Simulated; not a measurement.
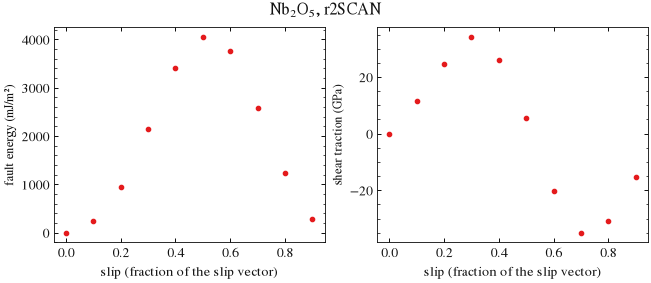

**Figure.** Fault energy and shear traction against slip for Nb₂O₅, space group C2/m (No. 12).

The highest fault energy among the points, a lower bound to the barrier to rigid slip along this vector, is 4060 mJ/m² at slip 0.5; no local minimum, hence no metastable fault, shows among the points. The shear traction goes from 0.00 GPa at slip 0.0 to −15.40 GPa at 0.9, not monotonically, with a high of 34.24 GPa at 0.3 and a low of −34.96 GPa at 0.7. The spacing at cut is 1.89 Å.

Calculation: rigid slide of a crystal across a plane by tilting cell vector c, one fault a cell, unrelaxed, by plane-wave density functional theory with PAW datasets, free energies less that of the undisturbed cell; scalar-relativistic. Level: r2SCAN, no spin polarisation.

| setting | value |
| --- | --- |
| wave cutoff | 500 eV |
| k mesh | 6×6×2 |
| occupations | Gaussian |
| smearing width | 0.05 eV |
| k shift | (0, 0, 0) (mesh steps) |
| start | relaxed |
| height of the cut | 0 (fraction of cell vector c) |
| slip vector | (1, 0) (multiples of cell vectors a and b) |

Structure:
```xyz
14
Lattice="0.0536 0.0000 -3.9824 0.0000 3.8239 0.0000 12.8949 0.0000 0.0154" Properties=species:S:1:pos:R:3 pbc="T T T"
Nb   10.0674    0.0000   -0.2529
Nb    3.6199    1.9119   -0.2606
Nb    0.9933    0.0000   -3.7164
Nb    7.4408    1.9119   -3.7087
O    10.0598    0.0000   -2.0272
O     3.6124    1.9119   -2.0349
O     1.0009    0.0000   -1.9420
O     7.4483    1.9119   -1.9343
O    12.0046    0.0000   -3.9681
O     5.5571    1.9119   -3.9758
O     7.9398    0.0000   -3.9572
O     1.4923    1.9119   -3.9648
O     3.1209    0.0000   -0.0121
O     9.5684    1.9119   -0.0044
```

Timing: 10 of the runs behind this (r2SCAN single point; inputs of 14 atoms) took 11 to 20 s of wall time each (median 17 s), on 2 threads of Intel Xeon 6975P-C (Granite Rapids). Launch command: `dft run input.yaml --threads 2 --pin off --max-ram 5120MiB --backend cpu --events-out ev --progress --plain --runs-dir out`. The hosts were shared with other jobs. The program was a development build.
